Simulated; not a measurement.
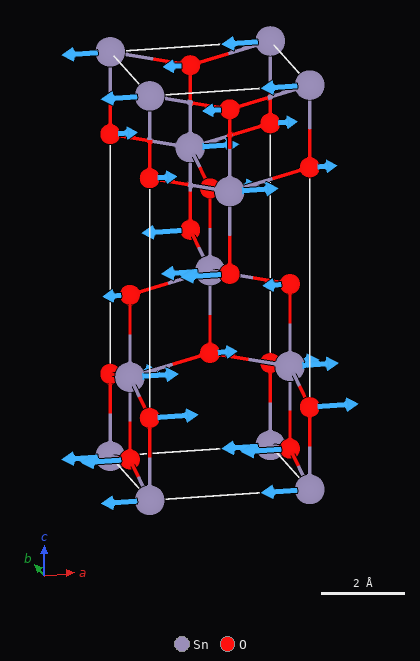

One vibrational mode of crystalline SnO2 at the zone centre. The blue arrows are the displacements of the atoms (eigenvector over the root of the mass), of arbitrary overall length and sign. A ball-and-stick model of the conventional cell (2 times the calculation's cell), seen slightly off an axis. Lengths and directions refer to the drawn axes.

Method: DFT r2SCAN, scalar-relativistic, plane waves, PAW. Settings: plane-wave cutoff 500 eV; k-point mesh 10 × 10 × 10; occupations gaussian; smearing width 0.05 eV; no spin polarisation.

Frequencies are those without the non-analytic (LO–TO) term.

**Give the symmetry, activity and frequency of this mode.**

This is the E_g mode (doubly degenerate; one member of the set is drawn) at 153 cm⁻¹, the lowest optical level, Raman-active by symmetry. All motion is along a; atoms of one kind move against one another, with no net shift of any sublattice; it mainly bends the O–Sn bonds; the kinetic energy is shared as Sn 83 %, O 17 %.

Run time: a run of the r2SCAN phonon calculation behind this took 5.6 min on 2 threads of Arm Neoverse V2, with a peak memory of 2 GiB. The command was `dft run input.yaml --threads 2 --pin off --max-ram 5120MiB --backend cpu --events-out ev --progress --plain --runs-dir out`. The host was shared with other jobs. The program was a development build.
